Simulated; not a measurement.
# Hf2S: what the fields show

```
CELL_PARAMETERS angstrom
3.37427 0.00000 0.00000
-1.68714 2.92221 0.00000
0.00000 0.00000 11.48306
ATOMIC_POSITIONS crystal
Hf 0.33333 0.66667 0.10157
Hf 0.66667 0.33333 0.60157
Hf 0.33333 0.66667 0.39843
Hf 0.66667 0.33333 0.89843
S 0.00000 0.00000 0.25000
S 0.00000 0.00000 0.75000
```

Space group P6₃/mmc; a cell that goes back to a database of computed crystals (as listed there, or changed since), not necessarily the ambient phase.

Level of theory: Kohn-Sham DFT of a periodic cell, PBEsol, built-in PAW.

Core electrons are frozen (PAW), and the valence fields are smoothed inside the atomic spheres.

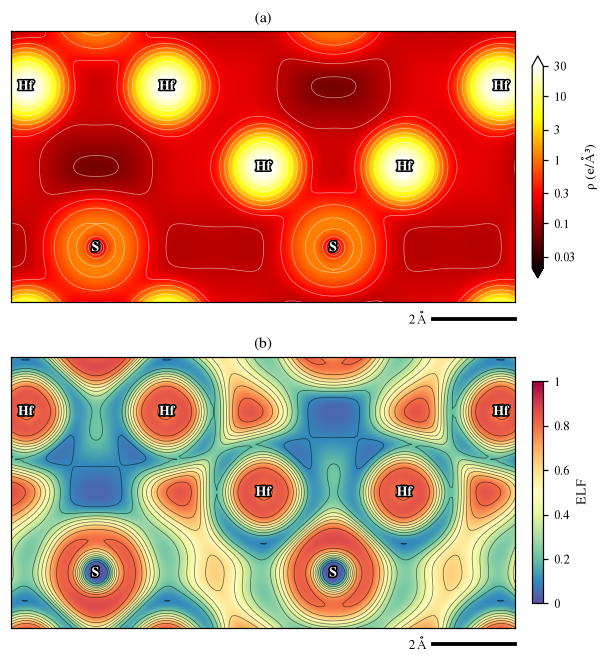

Figure 1. (a) valence electron density; (b) ELF on the (110) plane of the conventional cell.

Read the bonding off the picture.

Answer. Atoms in the plane: Hf and S.
Hf–S (2.59 Å): the density is about 0.38 e/Å³ at the midpoint; the ELF peaks at about 0.85 in the valence shell of S, 0.8 Å from its nucleus, and is about 0.30 at the midpoint; no localised pair shows between them.
Hf–Hf (3.04 Å): the density is about 0.22 e/Å³ at the midpoint; the ELF is about 0.25 at the midpoint: no shared electron pair shows on this line.
Between the atoms the lowest density in this plane is 0.07 e/Å³.
The ELF has a maximum of about 0.85 in the space between the atoms, 2.0 Å from four Hf atoms, on no atom or two-centre bond.
The features right at Hf lie inside the PAW spheres, where the map follows smoothed inner orbitals and isn't to be read closely.

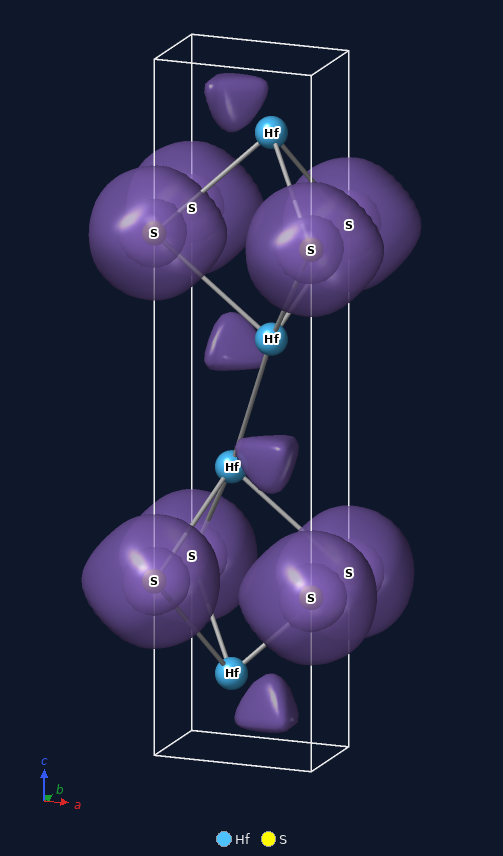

Figure 2. Isosurface of the electron localisation function at 0.7 (purple), seen slightly off an axis. Only the valence region is drawn (cores and ρ < 0.01 e/Å³ removed). Sticks mark near contacts.

Describe the localisation domains.

Answer. At this value the surface marks out two regions wrapped around S (the valence shell of each) and four pockets between the atoms, centred on no nucleus (multi-centre or interstitial), counted in one cell of 6 atoms. Any copies at cell faces, edges or corners count once.

Does the calculation give a band gap?

Answer. It is gapless in this calculation (a metal or semimetal).

Timing: the PBEsol relaxation behind this (6 atoms in its input) took 21 s of wall time on 2 threads of Arm Neoverse V1, with a peak memory of 0.49 GiB. Launch command: `dft run input.yaml --threads 2 --pin off --max-ram 5632MiB --backend cpu --events-out ev --progress --plain --runs-dir out`. The host was shared, so the time is rough. The program was a development build.
